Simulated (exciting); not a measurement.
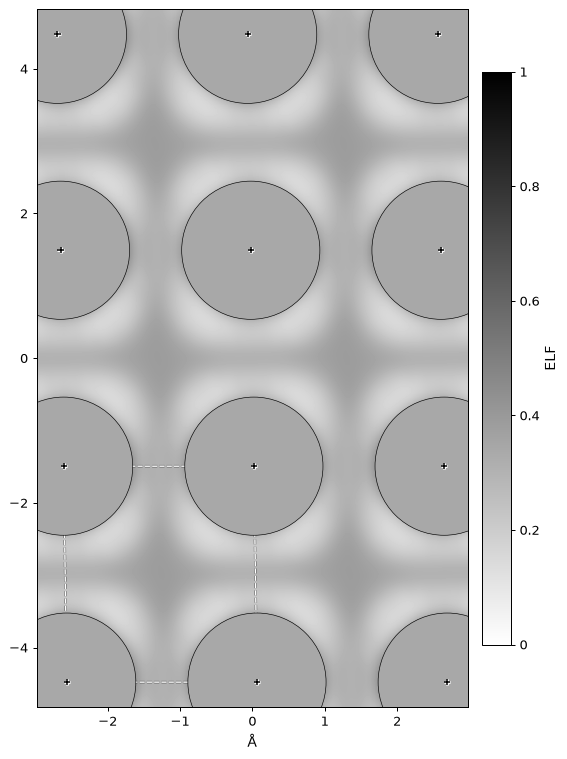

The electron localisation function on a plane through atoms (crosses mark nuclei in the plane; grey discs cover the cores).

These are results of exciting, Kohn-Sham DFT of a periodic cell, PBEsol, all-electron LAPW+lo, shipped species files, not measurements.

Candidates:
A. ZrB2, a = 3.17 Å, b = 3.17 Å, c = 3.53 Å, α = 90.00°, β = 90.00°, γ = 120.00°. Space group P6/mmm.
B. P, a = 3.45 Å, b = 3.45 Å, c = 9.39 Å, α = 90.00°, β = 90.00°, γ = 120.00°. Space group R-3m; a cell that goes back to a database of computed crystals (as listed there, or changed since), not necessarily the ambient phase.
C. Mo, a = 2.63 Å, b = 2.79 Å, c = 2.84 Å, α = 64.03°, β = 64.98°, γ = 65.39°. Space group P-1.

> Which candidate gave the map?

Candidate C: Mo on the (011) plane of the conventional cell, which holds Mo. Mo–Mo (2.63 Å): the ELF is about 0.30 at the midpoint.

Timing: 3 timed runs behind this (PBEsol single point) took 64 s to 8.4 min of wall time each, on one thread of Arm Neoverse V1 or Arm Neoverse V2. Launch command: `OMP_NUM_THREADS=1 exciting_smp`. The hosts were shared, so the times are rough.
